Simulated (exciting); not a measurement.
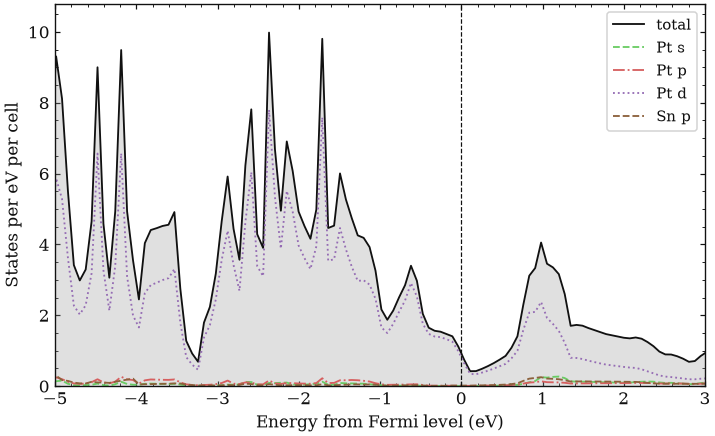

Density of states. Energies are counted from the Fermi level. The partial curves are projected inside the muffin-tin spheres; the rest of the total lies in parts that aren't drawn and between the spheres.

This input was run:

```xml
<input>
  <title>SnPt3</title>
  <structure speciespath="./" tshift="false" cartesian="true">
    <crystal scale="1.88972612463">
      <basevect>4.000000000000 0.000000000000 0.000000000000</basevect>
      <basevect>0.000000000000 4.000000000000 0.000000000000</basevect>
      <basevect>0.000000000000 0.000000000000 4.000000000000</basevect>
    </crystal>
    <species speciesfile="Pt.xml" rmt="2.3">
      <atom coord="3.779452249252 3.779452249252 0.000000000000"/>
      <atom coord="3.779452249252 0.000000000000 3.779452249252"/>
      <atom coord="0.000000000000 3.779452249252 3.779452249252"/>
    </species>
    <species speciesfile="Sn.xml" rmt="2.3">
      <atom coord="0.000000000000 0.000000000000 0.000000000000"/>
    </species>
  </structure>
  <groundstate do="fromscratch" ngridk="5 5 5" rgkmax="8" gmaxvr="14" lmaxapw="10" lmaxmat="10" lmaxvr="8" xctype="LDA_PW" stype="Methfessel-Paxton 1" swidth="0.00183747" nempty="78" ValenceRelativity="iora*" epsengy="1e-05" epspot="1e-05" maxscl="60" outputlevel="high">
    <spin spinorb="true"/>
  </groundstate>
  <properties>
    <dos nwdos="300" winddos="-0.4 0.4" inttype="tetra" ngrdos="100" nsmdos="0" lmirep="true"/>
  </properties>
</input>
```

System: Pt₃Sn, space group Pm-3m, 4 atoms in the cell.

exciting; LDA, all-electron LAPW+lo, shipped species files, valence relativity iora*, spin-orbit coupling, no magnetisation, 5×5×5 k mesh in the self-consistent step, Methfessel-Paxton smearing of 0.05 eV.

Metal or insulator, and how many states lie at the Fermi level?

Answer. It is a metal. The density of states is about 0.92 per eV and cell at the Fermi level (mean within 0.1 eV) and changes fast nearby: within 0.3 eV it runs from 0.42 to 1.6 per eV and cell.

The density of states comes from the program's own step for it, whose mesh and broadening can differ from those of the self-consistent step. The k mesh is thin for a metal, so its Fermi level is uncertain. The k mesh is thin for a density of states, so fine features aren't converged.

Run time: the exciting run behind this (4 atoms in its input) needed 6.4 min on one thread of Intel Xeon 6975P-C (Granite Rapids). Command: `OMP_NUM_THREADS=1 exciting_smp`. The host was shared with other jobs.
